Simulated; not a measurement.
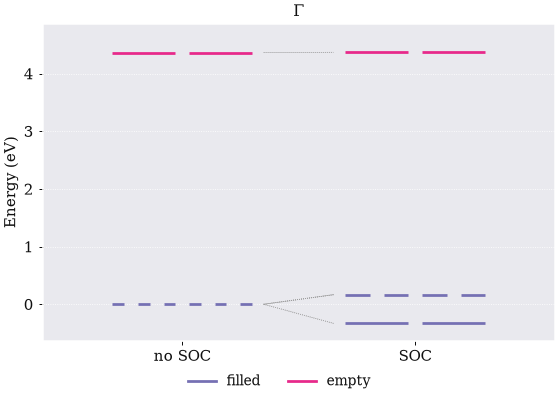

Levels at Γ, each bar one state with spin counted. Zero is the valence top without spin-orbit coupling, and the two sets are aligned on the mean of the six top valence states at Γ.

System: rocksalt RbBr, space group Fm-3m (No. 225), 2 atoms in the primitive cell; cubic a = 6.855 Å. Run without spin-orbit coupling: PBE, all-electron LAPW, 6×6×6 k mesh, Fermi-Dirac smearing of 0.02 eV. Run with it: PBE, all-electron LAPW, 6×6×6 k mesh, Fermi-Dirac smearing of 0.02 eV. Neither carries moments.

> How does spin-orbit coupling split the valence top at Γ?

The threefold valence top at Γ (six states with spin) splits into a fourfold level on top and a twofold one 0.50 eV below it, the split-off level.

> What happens to the direct gaps?

The vertical gap goes from 4.36 to 4.20 eV at Γ. A third of the splitting is 0.17 eV, which accounts for the change at Γ: the fourfold level rises by about that much.

> And the smallest gap over all k points computed?

It narrows from 4.36 eV (valence top at Γ, conduction bottom at Γ) to 4.20 eV.

LDA, GGA and most meta-GGA functionals understate gaps.

Of two timed runs behind this (inputs of 2 atoms), the shorter needed 6.5 s of wall time and the longer 76 s, on one thread (processor not recorded). The program was a development build.
